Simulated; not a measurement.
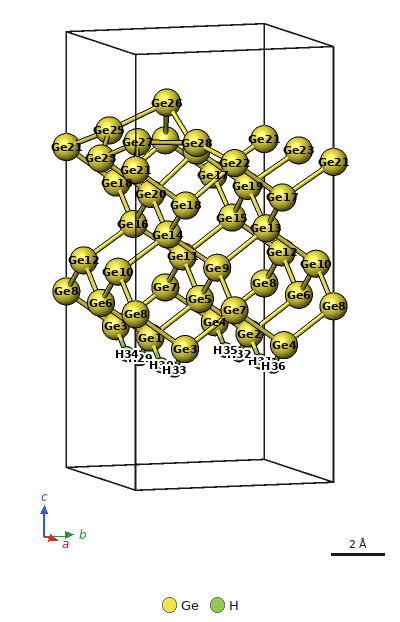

**Figure 1.** The starting structure (ball-and-stick view of the cell of the calculation, with the vacuum cut short, seen slightly off an axis; atoms are numbered from 1 in the order of the input). An atom can appear more than once, as a periodic image.

**Geometry relaxation of Ge$_{7}$H$_{2}$ (part 1 of 5)**

The run: geometry relaxation of Ge$_{7}$H$_{2}$ (slab, 36 atoms in the cell). Method and program: DFT LDA, scalar-relativistic, plane waves, PAW, no spin polarisation.

The structure derives from an entry of the Crystallography Open Database. The input holds or restrains some coordinates. Figures and captions count atoms from 1; the log counts them from 0 in places.

Input
```yaml
crystal:
  lattice:
    - [7.9504584281, 0.0, 0.0]
    - [0.0, 7.9504584281, 0.0]
    - [0.0, 0.0, 22.1891745247]
  atoms:
    - { symbol: Ge, position: [0.5, 0.25, 0.2211186323] }
    - { symbol: Ge, position: [0.5, 0.75, 0.2211186323] }
    - { symbol: Ge, position: [0.0, 0.25, 0.2211186323] }
    - { symbol: Ge, position: [0.0, 0.75, 0.2211186323] }
    - { symbol: Ge, position: [0.5, 0.5, 0.2844583372] }
    - { symbol: Ge, position: [0.5, 0.0, 0.2844583372] }
    - { symbol: Ge, position: [0.0, 0.5, 0.2844583372] }
    - { symbol: Ge, position: [0.0, 0.0, 0.2844583372] }
    - { symbol: Ge, position: [0.75, 0.5, 0.3477980422] }
    - { symbol: Ge, position: [0.75, 0.0, 0.3477980422] }
    - { symbol: Ge, position: [0.25, 0.5, 0.3477980422] }
    - { symbol: Ge, position: [0.25, 0.0, 0.3477980422] }
    - { symbol: Ge, position: [0.75, 0.74818869, 0.4122947343] }
    - { symbol: Ge, position: [0.75, 0.2507481059, 0.408391736] }
    - { symbol: Ge, position: [0.25, 0.7498349792, 0.4109767207] }
    - { symbol: Ge, position: [0.25, 0.2508684688, 0.4069156847] }
    - { symbol: Ge, position: [0.0024627384, 0.7413070822, 0.4752502378] }
    - { symbol: Ge, position: [0.0016191286, 0.2530054208, 0.4681702861] }
    - { symbol: Ge, position: [0.4975372616, 0.7413070822, 0.4752502378] }
    - { symbol: Ge, position: [0.4983808714, 0.2530054208, 0.4681702861] }
    - { symbol: Ge, position: [0.0020150857, 0.0001513651, 0.5328271487] }
    - { symbol: Ge, position: [0.0257934565, 0.4915992276, 0.5387501968] }
    - { symbol: Ge, position: [0.4979849143, 0.0001513651, 0.5328271487] }
    - { symbol: Ge, position: [0.4742065435, 0.4915992276, 0.5387501968] }
    - { symbol: Ge, position: [0.25, 0.1298727759, 0.5695641163] }
    - { symbol: Ge, position: [0.25, 0.4207788638, 0.6134688754] }
    - { symbol: Ge, position: [0.75, 0.0976148424, 0.5695641163] }
    - { symbol: Ge, position: [0.75, 0.3964700773, 0.5637755745] }
    - { symbol: H, position: [0.3457176665, 0.25, 0.179674859] }
    - { symbol: H, position: [0.6542823335, 0.25, 0.179674859] }
    - { symbol: H, position: [0.6539597756, 0.75, 0.1794212522] }
    - { symbol: H, position: [0.3460402244, 0.75, 0.1794212522] }
    - { symbol: H, position: [-0.1542823335, 0.25, 0.179674859] }
    - { symbol: H, position: [0.1542823335, 0.25, 0.179674859] }
    - { symbol: H, position: [0.1539597756, 0.75, 0.1794212522] }
    - { symbol: H, position: [-0.1539597756, 0.75, 0.1794212522] }
basis:
  ecutwfc: 420
kpoints:
  mp_grid: { grid: [3, 3, 1] }
hamiltonian:
  xc: lda
scf:
  occupations: { method: gaussian, width: 0.05 }
output:
  forces: true
  eigenvalues: true
  write_density: true
  write_potential: true
  elf: true
  volumetric_format: npy
relax:
  adjacent_minimum: "off"
  f_tol: 0.03
  max_steps: 30
  constraints:
    - { sites: [0, 1, 2, 3, 4, 5, 6, 7, 8, 9, 10, 11, 28, 29, 30, 31, 32, 33, 34, 35] }
    - { sites: [24, 26], fix: z }
efield:
  axis: 3
  dipole_correction: true
  ramp_width: 0.04
```

Run as:
```bash
dft run input.yaml --threads 4 --pin off --max-ram 12288MiB --backend cpu --events-out ev --progress --plain --runs-dir out
```

The program's output
```
Engine: dft, aarch64-unknown-linux-gnu
Pseudopotentials: kind: paw
Pseudopotential: Ge, paw, valence charge 14, recommended cutoff 420 eV (normal), Ge.paw
Pseudopotential: H, paw, valence charge 1, recommended cutoff 420 eV (normal), H.paw
Functional definition: SPW92
  exchange = slater_x
  correlation = pw_c
Crystal: 36 atoms, lattice volume = 1402.573 Å³
Basis set: ecut = 420 eV, 27467 PW (Γ)
Bands: 240, of which v1, the nominal top of the filled ones, is band 200 counted from 1 (199 counted from 0)
Symmetry: 2 space group operations
Space group: Pm (ITA 6), of the structure as read, at distance tolerance 1.1e-4 Å
k-points: 4 of 9 (time reversal used)
Non-local potential: Ge, projectors of the file, l = 0: 2, l = 1: 2, l = 2: 3, l = 3: 1
Non-local potential: H, projectors of the file, l = 0: 2, l = 1: 1
PAW form: soft (Blöchl's): semilocal exchange-correlation on the pseudo side does not see the compensation charge
PAW frozen core: Ge, regenerated for the run's functional, and the local potential with it (the file was generated under x = pbe(κ = 0.804, μ = 0.2195149727645171), c = pbe(β = 0.06672455060314922))
PAW one-centre angular grid: Ge, 590 points (default); XC on 64 Gauss nodes
PAW one-centre angular grid: H, 110 points (default); XC on 64 Gauss nodes
Initial density: superposition of atomic densities (neutral atoms: chi_scale 0, normalization atom), corrected by the library's trained network
Initial wavefunctions: pseudopotential atomic-orbital guess
Functional: x = slater, c = lda
SCF iter   1: F=—  HF=-118157.342233 eV  |F-HF|=—  |Δ(HF+E_count)|=         —  Δρ=4.72e-3  dr2=5.91e-1  ethr=1.77e-3  p=-0.084 e·Å  D=-1.08e-2 V/Å  ΔV_dip=0.24 eV  dr2_dipole=8.98e-2  V_vac-E_F(+/−)=4.65/4.41 eV  ⟨swp⟩=6.0  Hψ=3383  notcnv=0  defer=52
efield: sawtooth ramp at fractional position 0.8764 (placed from the atoms, in the widest stretch of the axis that holds none; the zero of the levels goes with the place), width 0.0400; the density the first Hamiltonian is built on has a dipole p = -0.084 e·Å; the dipole correction subtracts the counter field D = -1.08e-2 V/Å, which shifts the + side's vacuum level by +0.24 eV against the − side's; the planar-averaged density in the ramp window peaks in size at 3.9e-5 e/Å³
preconditioner: auto → LDOS  [insulator: Δε(μ)=0.051 eV  Ē_g=22.044 eV  σ=0.050 eV  W_gap=0.51  n_scr=242 (ndim 8)  ℏωp=19.8 eV  f_vac=0.515  D(μ)=12.16/eV (n_scr^D=48)  ε∞_Penn≈1.8  β→1.0]
SCF iter   2: F=—  HF=-118157.308467 eV  |F-HF|=—  |Δ(HF+E_count)|=   3.38e-2  Δρ=2.89e-3  dr2=3.57e-1  ethr=1.48e-4  p=-0.169 e·Å  D=-2.18e-2 V/Å  ΔV_dip=0.48 eV  dr2_dipole=1.94e-2  V_vac-E_F(+/−)=4.54/4.06 eV  ⟨swp⟩=4.0  Hψ=2150  notcnv=0  defer=136
SCF iter   3: F=—  HF=-118157.218177 eV  |F-HF|=—  |Δ(HF+E_count)|=   9.03e-2  Δρ=9.14e-4  dr2=8.07e-2  ethr=8.93e-5  p=-0.043 e·Å  D=-5.53e-3 V/Å  ΔV_dip=0.12 eV  dr2_dipole=6.20e-3  V_vac-E_F(+/−)=4.54/4.42 eV  ⟨swp⟩=3.8  Hψ=1728  notcnv=0  defer=136
SCF iter   4: F=—  HF=-118157.206193 eV  |F-HF|=—  |Δ(HF+E_count)|=   1.20e-2  Δρ=3.96e-4  dr2=1.54e-2  ethr=2.02e-5  p=-0.057 e·Å  D=-7.30e-3 V/Å  ΔV_dip=0.16 eV  dr2_dipole=4.43e-3  V_vac-E_F(+/−)=4.52/4.36 eV  ⟨swp⟩=2.0  Hψ=1209  notcnv=0  defer=136
SCF iter   5: F=—  HF=-118157.204856 eV  |F-HF|=—  |Δ(HF+E_count)|=   1.34e-3  Δρ=2.48e-4  dr2=6.75e-3  ethr=3.85e-6  p=-0.050 e·Å  D=-6.47e-3 V/Å  ΔV_dip=0.14 eV  dr2_dipole=1.58e-3  V_vac-E_F(+/−)=4.50/4.36 eV  ⟨swp⟩=2.0  Hψ=1030  notcnv=0  defer=136
SCF iter   6: F=—  HF=-118157.204367 eV  |F-HF|=—  |Δ(HF+E_count)|=   4.88e-4  Δρ=2.06e-4  dr2=3.05e-3  ethr=1.69e-6  p=-0.043 e·Å  D=-5.60e-3 V/Å  ΔV_dip=0.12 eV  dr2_dipole=5.36e-4  V_vac-E_F(+/−)=4.48/4.36 eV  ⟨swp⟩=2.0  Hψ=954  notcnv=0  defer=136
SCF iter   7: F=—  HF=-118157.204132 eV  |F-HF|=—  |Δ(HF+E_count)|=   2.35e-4  Δρ=1.55e-4  dr2=1.63e-3  ethr=7.62e-7  p=-0.036 e·Å  D=-4.63e-3 V/Å  ΔV_dip=0.10 eV  dr2_dipole=2.15e-5  V_vac-E_F(+/−)=4.48/4.37 eV  ⟨swp⟩=2.0  Hψ=995  notcnv=0  defer=136
SCF iter   8: F=—  HF=-118157.203971 eV  |F-HF|=—  |Δ(HF+E_count)|=   1.62e-4  Δρ=1.11e-4  dr2=6.75e-4  ethr=4.07e-7  p=-0.035 e·Å  D=-4.56e-3 V/Å  ΔV_dip=0.10 eV  dr2_dipole=1.59e-5  V_vac-E_F(+/−)=4.47/4.37 eV  ⟨swp⟩=2.0  Hψ=959  notcnv=0  defer=136
SCF iter   9: F=—  HF=-118157.203867 eV  |F-HF|=—  |Δ(HF+E_count)|=   1.04e-4  Δρ=5.59e-5  dr2=1.35e-4  ethr=1.69e-7  p=-0.034 e·Å  D=-4.41e-3 V/Å  ΔV_dip=0.10 eV  dr2_dipole=1.35e-7  V_vac-E_F(+/−)=4.47/4.37 eV  ⟨swp⟩=2.0  Hψ=1014  notcnv=0  defer=136
SCF iter  10: F=—  HF=-118157.203856 eV  |F-HF|=—  |Δ(HF+E_count)|=   1.10e-5  Δρ=2.91e-5  dr2=2.82e-5  ethr=3.38e-8  p=-0.035 e·Å  D=-4.55e-3 V/Å  ΔV_dip=0.10 eV  dr2_dipole=2.96e-8  V_vac-E_F(+/−)=4.47/4.37 eV  ⟨swp⟩=2.0  Hψ=1045  notcnv=0  defer=136
SCF iter  11: F=-118157.203846 eV  HF=-118157.203854 eV  |F-HF|=8.43e-6  |Δ(HF+E_count)|=   1.24e-6  Δρ=1.98e-5  dr2=1.27e-5  ethr=5.62e-9  p=-0.036 e·Å  D=-4.60e-3 V/Å  ΔV_dip=0.10 eV  dr2_dipole=6.94e-8  V_vac-E_F(+/−)=4.48/4.37 eV  ⟨swp⟩=19.8  Hψ=9646  notcnv=0
SCF 1 converged in 11 iterations: F = -118157.203846 eV  dr2 = 1.27e-5
  greatest PAW one-centre occupation: 0.998 electrons in one spin orbital (limit 2), on the Ge atom at site 25 (counted from 0), in its partial waves of l = 2
relax step   1: F+E_penalty+E_count = -118157.20384593 eV  Δ(F+E_penalty+E_count) = +0.000e0 eV  max|allowed force component| = 6.627e-1 eV/Å  Δτ_max = 0.0000 Å  (11 SCF iters, dr2 threshold 2.25e-5 eV, accepted)
Initial density: handed on by an earlier stage of this run
Initial wavefunctions: those handed on with the density
iter 1 solved again at ethr=3.56e-6 eV; its pass at ethr=3.10e-3 eV (dr2=1.42e-2 eV) is discarded
SCF iter   1: F=—  HF=-118157.261806 eV  |F-HF|=—  |Δ(HF+E_count)|=         —  Δρ=9.78e-4  dr2=1.45e-2  ethr=3.56e-6  p=-0.036 e·Å  D=-4.60e-3 V/Å  ΔV_dip=0.10 eV  dr2_dipole=8.70e-5  V_vac-E_F(+/−)=4.47/4.36 eV  ⟨swp⟩=2.2  Hψ=2505  notcnv=0  defer=136
efield: sawtooth ramp at fractional position 0.8764 (handed on by an earlier solve), width 0.0400; the density the first Hamiltonian is built on has a dipole p = -0.036 e·Å; the dipole correction subtracts the counter field D = -4.60e-3 V/Å, which shifts the + side's vacuum level by +0.10 eV against the − side's; the planar-averaged density in the ramp window peaks in size at 8.4e-6 e/Å³
preconditioner: auto → LDOS  [metal: Δε(μ)=0.039 eV  Ē_g=22.031 eV  σ=0.050 eV  W_gap=0.42  n_scr=242 (ndim 8)  ℏωp=19.8 eV  f_vac=0.513  D(μ)=13.37/eV (n_scr^D=56)  β→1.0]
SCF iter   2: F=—  HF=-118157.260283 eV  |F-HF|=—  |Δ(HF+E_count)|=   1.52e-3  Δρ=4.71e-4  dr2=6.88e-3  ethr=3.56e-6  p=-0.035 e·Å  D=-4.57e-3 V/Å  ΔV_dip=0.10 eV  dr2_dipole=1.44e-7  V_vac-E_F(+/−)=4.47/4.37 eV  ⟨swp⟩=2.0  Hψ=1605  notcnv=0  defer=136
SCF iter   3: F=—  HF=-118157.259312 eV  |F-HF|=—  |Δ(HF+E_count)|=   9.71e-4  Δρ=2.84e-4  dr2=3.64e-3  ethr=1.72e-6  p=-0.037 e·Å  D=-4.80e-3 V/Å  ΔV_dip=0.11 eV  dr2_dipole=6.13e-5  V_vac-E_F(+/−)=4.47/4.36 eV  ⟨swp⟩=2.0  Hψ=1600  notcnv=0  defer=136
SCF iter   4: F=—  HF=-118157.259002 eV  |F-HF|=—  |Δ(HF+E_count)|=   3.10e-4  Δρ=2.20e-4  dr2=1.96e-3  ethr=9.09e-7  p=-0.036 e·Å  D=-4.67e-3 V/Å  ΔV_dip=0.10 eV  dr2_dipole=1.49e-5  V_vac-E_F(+/−)=4.47/4.36 eV  ⟨swp⟩=2.0  Hψ=996  notcnv=0  defer=136
SCF iter   5: F=—  HF=-118157.258855 eV  |F-HF|=—  |Δ(HF+E_count)|=   1.47e-4  Δρ=1.55e-4  dr2=1.11e-3  ethr=4.91e-7  p=-0.038 e·Å  D=-4.92e-3 V/Å  ΔV_dip=0.11 eV  dr2_dipole=6.52e-5  V_vac-E_F(+/−)=4.47/4.36 eV  ⟨swp⟩=2.0  Hψ=1020  notcnv=0  defer=136
SCF iter   6: F=—  HF=-118157.258693 eV  |F-HF|=—  |Δ(HF+E_count)|=   1.62e-4  Δρ=6.24e-5  dr2=2.58e-4  ethr=2.77e-7  p=-0.037 e·Å  D=-4.73e-3 V/Å  ΔV_dip=0.10 eV  dr2_dipole=1.15e-5  V_vac-E_F(+/−)=4.47/4.36 eV  ⟨swp⟩=2.0  Hψ=1041  notcnv=0  defer=136
SCF iter   7: F=—  HF=-118157.258667 eV  |F-HF|=—  |Δ(HF+E_count)|=   2.58e-5  Δρ=3.43e-5  dr2=8.72e-5  ethr=6.45e-8  p=-0.037 e·Å  D=-4.81e-3 V/Å  ΔV_dip=0.11 eV  dr2_dipole=1.73e-5  V_vac-E_F(+/−)=4.47/4.36 eV  ⟨swp⟩=2.0  Hψ=1060  notcnv=0  defer=136
SCF iter   8: F=—  HF=-118157.258662 eV  |F-HF|=—  |Δ(HF+E_count)|=   5.30e-6  Δρ=2.38e-5  dr2=4.67e-5  ethr=2.18e-8  p=-0.036 e·Å  D=-4.69e-3 V/Å  ΔV_dip=0.10 eV  dr2_dipole=5.73e-6  V_vac-E_F(+/−)=4.47/4.36 eV  ⟨swp⟩=2.0  Hψ=1017  notcnv=0  defer=136
SCF iter   9: F=-118157.258638 eV  HF=-118157.258656 eV  |F-HF|=1.88e-5  |Δ(HF+E_count)|=   5.49e-6  Δρ=1.72e-5  dr2=1.88e-5  ethr=6.86e-9  p=-0.036 e·Å  D=-4.66e-3 V/Å  ΔV_dip=0.10 eV  dr2_dipole=3.62e-6  V_vac-E_F(+/−)=4.47/4.36 eV  ⟨swp⟩=18.0  Hψ=10025  notcnv=0
SCF 2 converged in 9 iterations: F = -118157.258638 eV  dr2 = 1.88e-5
[... from here on the iterations of each SCF are left out, up to the last one ...]
relax step   2: F+E_penalty+E_count = -118157.25863755 eV  Δ(F+E_penalty+E_count) = -5.479e-2 eV  max|allowed force component| = 1.890e-1 eV/Å  Δτ_max = 0.0525 Å  (9 SCF iters, dr2 threshold 2.75e-5 eV, accepted)
[... from here on the SCF iterations and repeated set-up lines of each step are left out, up to the last step ...]
SCF 3 converged in 14 iterations: F = -118157.152525 eV  dr2 = 7.43e-7
relax step   3: F+E_penalty+E_count = -118157.15252488 eV  Δ(F+E_penalty+E_count) = +1.061e-1 eV  max|allowed force component| = 6.227e-1 eV/Å  Δτ_max = 0.1735 Å  (14 SCF iters, dr2 threshold 2.23e-6 eV, rejected (line search))
SCF 4 converged in 16 iterations: F = -118157.269528 eV  dr2 = 9.09e-8
relax step   4: F+E_penalty+E_count = -118157.26952756 eV  Δ(F+E_penalty+E_count) = -1.089e-2 eV  max|allowed force component| = 5.548e-2 eV/Å  Δτ_max = 0.0851 Å  (16 SCF iters, accepted)
SCF 5 converged in 16 iterations: F = -118157.276413 eV  dr2 = 5.64e-8
relax step   5: F+E_penalty+E_count = -118157.27641281 eV  Δ(F+E_penalty+E_count) = -6.885e-3 eV  max|allowed force component| = 1.020e-1 eV/Å  Δτ_max = 0.1000 Å  (16 SCF iters, accepted)
SCF 6 converged in 18 iterations: F = -118157.303498 eV  dr2 = 6.96e-8
relax step   6: F+E_penalty+E_count = -118157.30349771 eV  Δ(F+E_penalty+E_count) = -2.708e-2 eV  max|allowed force component| = 2.313e-1 eV/Å  Δτ_max = 0.1463 Å  (18 SCF iters, accepted)
SCF 7 converged in 9 iterations: F = -118157.397828 eV  dr2 = 1.81e-5
relax step   7: F+E_penalty+E_count = -118157.39782833 eV  Δ(F+E_penalty+E_count) = -9.433e-2 eV  max|allowed force component| = 4.748e-1 eV/Å  Δτ_max = 0.1950 Å  (9 SCF iters, dr2 threshold 5.35e-5 eV, accepted)
SCF 8 converged in 6 iterations: F = -118157.546359 eV  dr2 = 1.45e-5
relax step   8: F+E_penalty+E_count = -118157.54635949 eV  Δ(F+E_penalty+E_count) = -1.485e-1 eV  max|allowed force component| = 4.950e-1 eV/Å  Δτ_max = 0.1959 Å  (6 SCF iters, dr2 threshold 1.00e-4 eV, accepted)
SCF 9 converged in 6 iterations: F = -118157.637582 eV  dr2 = 8.42e-5
relax step   9: F+E_penalty+E_count = -118157.63758193 eV  Δ(F+E_penalty+E_count) = -9.122e-2 eV  max|allowed force component| = 3.148e-1 eV/Å  Δτ_max = 0.1995 Å  (6 SCF iters, dr2 threshold 1.00e-4 eV, accepted)
SCF 10 converged in 6 iterations: F = -118157.662367 eV  dr2 = 2.08e-5
relax step  10: F+E_penalty+E_count = -118157.66236668 eV  Δ(F+E_penalty+E_count) = -2.478e-2 eV  max|allowed force component| = 8.333e-2 eV/Å  Δτ_max = 0.0924 Å  (6 SCF iters, dr2 threshold 4.01e-5 eV, accepted)
SCF iter   1: F=—  HF=-118157.667442 eV  |F-HF|=—  |Δ(HF+E_count)|=         —  Δρ=8.13e-4  dr2=5.89e-3  ethr=1.66e-5  p=-0.094 e·Å  D=-1.21e-2 V/Å  ΔV_dip=0.27 eV  dr2_dipole=5.14e-6  V_vac-E_F(+/−)=4.77/4.51 eV  ⟨swp⟩=3.0  Hψ=2357  notcnv=0  defer=134
efield: sawtooth ramp at fractional position 0.8764 (handed on by an earlier solve), width 0.0400; the density the first Hamiltonian is built on has a dipole p = -0.094 e·Å; the dipole correction subtracts the counter field D = -1.21e-2 V/Å, which shifts the + side's vacuum level by +0.27 eV against the − side's; the planar-averaged density in the ramp window peaks in size at 1.3e-5 e/Å³
preconditioner: auto → Resta (q_TF=auto, 2.214 Å⁻¹)  ε∞=1.8  [insulator: Δε(μ)=0.420 eV  Ē_g=21.965 eV  σ=0.050 eV  W_gap=1.00  n_scr=242 (ndim 8)  ℏωp=19.8 eV  f_vac=0.506  D(μ)=0.00/eV (n_scr^D=0)  ε∞_Penn≈1.8  vacuum switching on, ρ_ref=3.5e-2 e/Å³]
SCF iter   2: F=—  HF=-118157.666371 eV  |F-HF|=—  |Δ(HF+E_count)|=   1.07e-3  Δρ=3.96e-4  dr2=1.61e-3  ethr=1.47e-6  p=-0.096 e·Å  D=-1.24e-2 V/Å  ΔV_dip=0.28 eV  dr2_dipole=1.02e-4  V_vac-E_F(+/−)=4.78/4.50 eV  ⟨swp⟩=2.0  Hψ=1549  notcnv=0  defer=134
SCF iter   3: F=—  HF=-118157.666583 eV  |F-HF|=—  |Δ(HF+E_count)|=   2.12e-4  Δρ=2.13e-4  dr2=4.04e-3  ethr=4.03e-7  p=-0.081 e·Å  D=-1.05e-2 V/Å  ΔV_dip=0.23 eV  dr2_dipole=1.90e-3  V_vac-E_F(+/−)=4.76/4.52 eV  ⟨swp⟩=2.0  Hψ=1622  notcnv=0  defer=134  recentre
SCF iter   4: F=—  HF=-118157.666409 eV  |F-HF|=—  |Δ(HF+E_count)|=   1.74e-4  Δρ=1.07e-4  dr2=2.75e-3  ethr=4.03e-7  p=-0.105 e·Å  D=-1.35e-2 V/Å  ΔV_dip=0.30 eV  dr2_dipole=1.73e-3  V_vac-E_F(+/−)=4.78/4.48 eV  ⟨swp⟩=2.0  Hψ=989  notcnv=0  defer=134
SCF iter   5: F=—  HF=-118157.666099 eV  |F-HF|=—  |Δ(HF+E_count)|=   3.10e-4  Δρ=3.72e-5  dr2=3.29e-5  ethr=4.03e-7  p=-0.092 e·Å  D=-1.19e-2 V/Å  ΔV_dip=0.26 eV  dr2_dipole=4.97e-6  V_vac-E_F(+/−)=4.77/4.51 eV  ⟨swp⟩=2.0  Hψ=947  notcnv=0  defer=134
SCF iter   6: F=—  HF=-118157.666315 eV  |F-HF|=—  |Δ(HF+E_count)|=   2.16e-4  Δρ=1.59e-5  dr2=8.99e-6  ethr=8.24e-9  p=-0.093 e·Å  D=-1.20e-2 V/Å  ΔV_dip=0.27 eV  dr2_dipole=2.03e-7  V_vac-E_F(+/−)=4.77/4.51 eV  ⟨swp⟩=2.0  Hψ=1164  notcnv=0  defer=134
SCF iter   7: F=—  HF=-118157.666314 eV  |F-HF|=—  |Δ(HF+E_count)|=   1.04e-6  Δρ=5.97e-6  dr2=3.81e-7  ethr=2.25e-9  p=-0.093 e·Å  D=-1.20e-2 V/Å  ΔV_dip=0.27 eV  dr2_dipole=7.23e-9  V_vac-E_F(+/−)=4.77/4.51 eV  ⟨swp⟩=2.0  Hψ=1061  notcnv=0  defer=134
SCF iter   8: F=-118157.666314 eV  HF=-118157.666314 eV  |F-HF|=1.55e-8  |Δ(HF+E_count)|=   4.53e-9  Δρ=2.21e-6  dr2=5.63e-8  ethr=2.50e-11  p=-0.093 e·Å  D=-1.20e-2 V/Å  ΔV_dip=0.27 eV  dr2_dipole=8.29e-10  V_vac-E_F(+/−)=4.77/4.51 eV  ⟨swp⟩=16.0  Hψ=7478  notcnv=0
SCF 11 converged in 8 iterations: F = -118157.666314 eV  dr2 = 5.63e-8
relax step  11: F+E_penalty+E_count = -118157.66631369 eV  Δ(F+E_penalty+E_count) = -3.947e-3 eV  max|allowed force component| = 2.752e-2 eV/Å  Δτ_max = 0.0401 Å  (8 SCF iters, accepted)
```

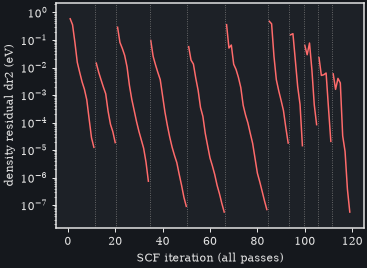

**Figure 2.** Convergence of the self-consistent field: density residual dr2 against the SCF iteration. The dotted lines part the SCF passes of the relaxation: geometry steps, rejected trials and re-solves on a re-selected basis. The 11 passes take 6 to 18 iterations each, 119 in all.

The LDA relaxation behind this (36 atoms in its input) took 16 min of wall time on 4 threads of Arm Neoverse V1, with a peak memory of 5 GiB. The host was shared, and the program was a development build.
